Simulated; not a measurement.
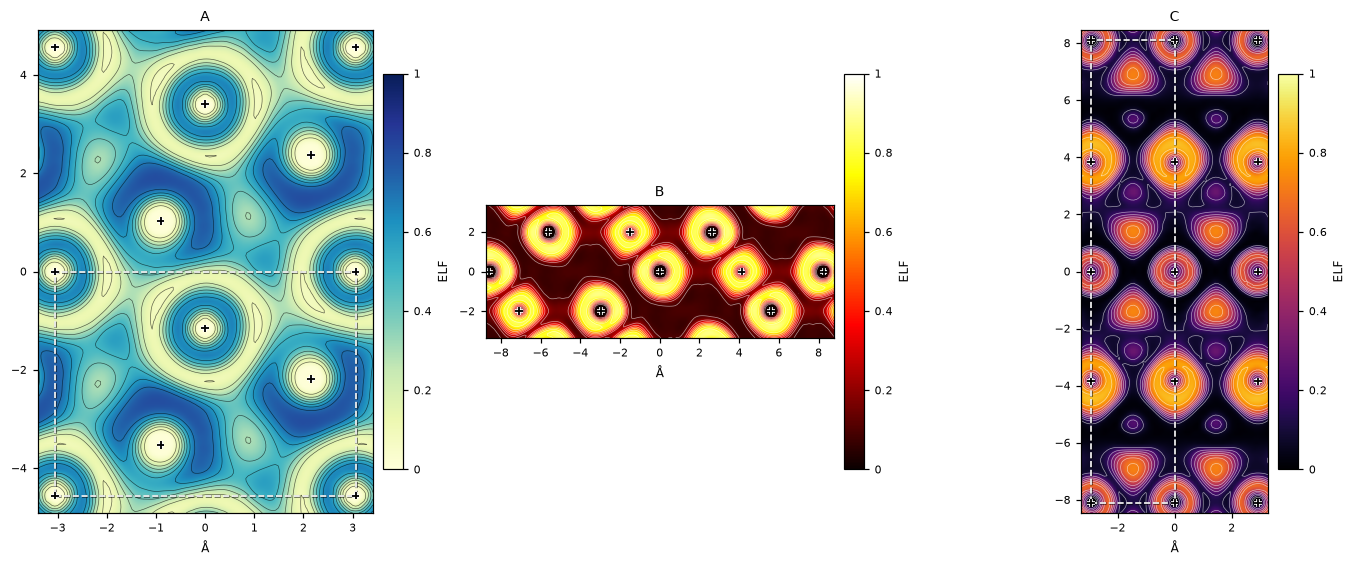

The electron localisation function of 3 systems, each on a plane through atoms (crosses mark nuclei in the plane).

Theory: Kohn-Sham DFT of a periodic cell, PBEsol, built-in PAW.

System 1: NaTiO₂, the (010) plane of the conventional cell. Space group R-3m; a cell that goes back to a database of computed crystals (as listed there, or changed since), not necessarily the ambient phase; computed pressure about 5 GPa in this cell.

System 2: TiB, the (010) plane of the conventional cell. Space group Pnma; computed pressure about −6 GPa in this cell.

```
CELL_PARAMETERS angstrom
6.12000 0.00000 0.00000
0.00000 3.06000 0.00000
0.00000 0.00000 4.56000
ATOMIC_POSITIONS crystal
Ti 0.67700 0.25000 0.37700
Ti 0.32300 0.75000 0.62300
Ti 0.82300 0.75000 0.87700
Ti 0.17700 0.25000 0.12300
B 0.52900 0.25000 0.89700
B 0.47100 0.75000 0.10300
B 0.97100 0.75000 0.39700
B 0.02900 0.25000 0.60300
```

System 3: Ba₂N, the (110) plane of the conventional cell. Space group R-3m; computed pressure about 20 GPa in this cell.

```
Ba N
1.0
     3.45159    0.00000    0.00000
    -1.72579    2.98916    0.00000
     0.00000    0.00000   16.82087
Ba N
6 3
Direct
  0.66667 0.33333 0.08814
  0.33333 0.66667 0.42147
  0.00000 0.00000 0.75480
  0.00000 0.00000 0.24520
  0.66667 0.33333 0.57853
  0.33333 0.66667 0.91186
  0.00000 0.00000 0.00000
  0.66667 0.33333 0.33333
  0.33333 0.66667 0.66667
```

> Match each panel to its system.

Panel A is system 2, TiB: the plane holds Ti and B. Ti–B (2.37 Å): the ELF peaks at about 0.60 in the valence shell of B, 0.8 Å from its nucleus, and is about 0.20 at the midpoint. Panel B is system 3, Ba₂N: the plane holds Ba and N. Ba–N (2.48 Å): the ELF peaks at about 0.80 in the valence shell of N, 0.7 Å from its nucleus, and drops to about 0.25 between the two atoms (no shared electron pair shows on this line). Panel C is system 1, NaTiO₂: the plane holds Ti, Na and O. Ti–Ti (2.92 Å): the ELF is about 0.10 at the midpoint (no localised pair shows between them).

Wall times: PBEsol band structure (8 atoms), 2.5 s on 4 threads; PBEsol cell relaxation (2 runs, 3 to 4 atoms), 8.3 to 50 s each on 2 threads. They ran on various AMD EPYC and Intel Xeon processors. Launch command of the longest: `dft run input.yaml --threads 2 --pin off --max-ram 5632MiB --backend cpu --events-out ev --progress --plain --runs-dir out`. This isn't a like-for-like benchmark. The hosts were shared, and the program was a development build.
